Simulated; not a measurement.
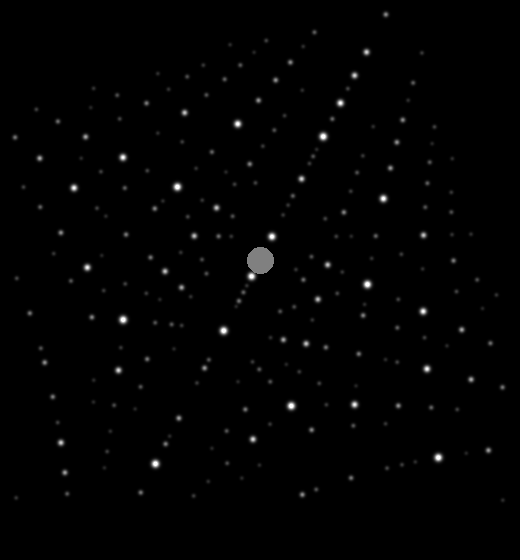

Simulated back-reflection Laue pattern (white X-rays, 0.45 to 2.2 Å, flat plate covering ±45° about the beam, kinematic intensities, seen from the source).

What symmetry does the pattern show?

m: one mirror line.

The crystal is Ta₂O₅, space group C2 (No. 5), a = 6.03 Å, b = 5.13 Å, c = 5.77 Å, β = 118.23°. Structure: the geometry relaxed with DFT, PAW plane waves, r2scan.

The direction [101] points towards the source.

Cost: the run behind this (7 atoms in its input) took 5.4 min (wall time) on 2 threads of AMD EPYC 7R43 (Zen 3). The host was shared, so the time is rough. The program was a development build.
